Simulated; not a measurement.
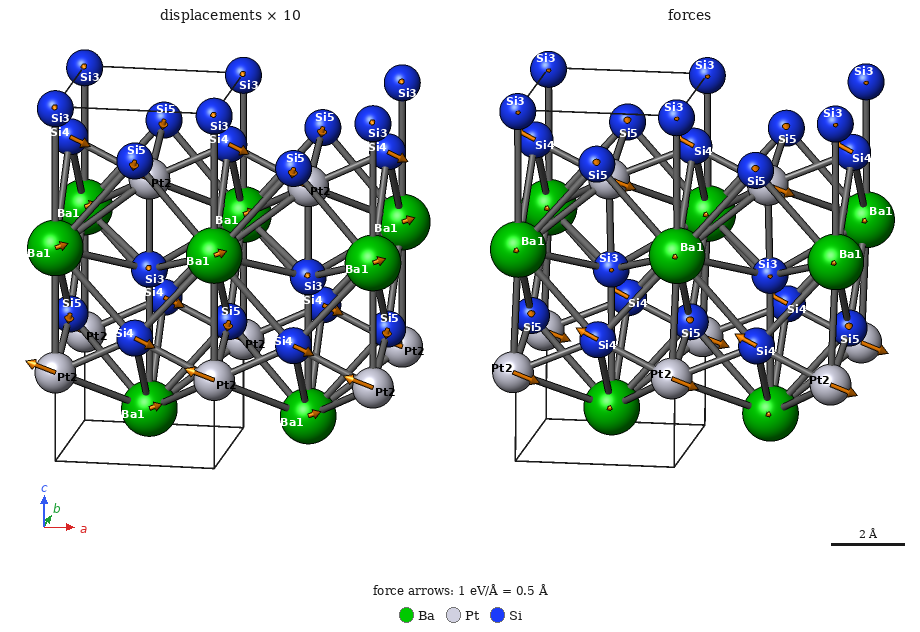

Left: a crystal of BaSi$_{3}$Pt (built on the BaSi3Pt-type type), with orange arrows for the displacements applied to it (without the part that the change of the cell carries along). Right: the displaced structure with the computed forces. Besides, the cell is strained by +2.3 % roughly along [1 3 0], −1.3 % along [1 0 −1], none along the third axis (volume +0.9 %). A ball-and-stick model of the conventional cell (2 times the calculation's cell), repeated 2 × 1 × 1 with one cell outlined, seen slightly off an axis. Lengths and directions refer to the drawn axes.

These are results of DFT PBE, scalar-relativistic, plane waves, PAW, not measurements. Settings: plane-wave cutoff 420 eV; k-point mesh 10 × 10 × 10; occupations gaussian; smearing width 0.05 eV; no spin polarisation.

Where do the forces point?

Atoms are displaced by up to 0.09 Å (root mean square over those that move 0.06 Å) relative to the cell: Ba1 0.04 Å roughly along [3 1 0], Pt2 0.09 Å roughly along [−3 −1 1], Si4 0.07 Å roughly along [3 1 −1]. No relaxation follows. Some distances before and after: Pt–Si 2.472 → 2.300 to 2.574 Å, Ba–Pt 3.477 → 3.446 to 3.608 Å, Ba–Si 3.318 → 3.308 to 3.418 Å, Ba–Si 3.405 → 3.346 to 3.396 Å. The space group (tolerance 0.01 Å) goes from I4mm (No. 107) to P1 (No. 1). It costs 30.7 meV per atom. Pressure: 0.0 GPa before, 0.5 GPa after. The principal stresses (compression positive) are 4.0 GPa along [3 0 −1], −0.2 GPa along [2 −2 1], −2.3 GPa roughly along [1 3 1]. The largest force is 1.7 eV/Å, on Pt2, roughly along [3 1 −1]. The forces mostly point back along the displacements (cosine −0.97).

Wall times with 5 atoms in the input: PBE single point, 39 s; PBE cell relaxation, 41 s. They ran on 4 threads of Arm Neoverse V1. Launch command: `dft run input.yaml --threads 4 --pin off --max-ram 7168MiB --backend cpu --events-out ev --progress --plain --runs-dir out`. Each time covers all that its run computed. The hosts were shared, and the program was a development build.
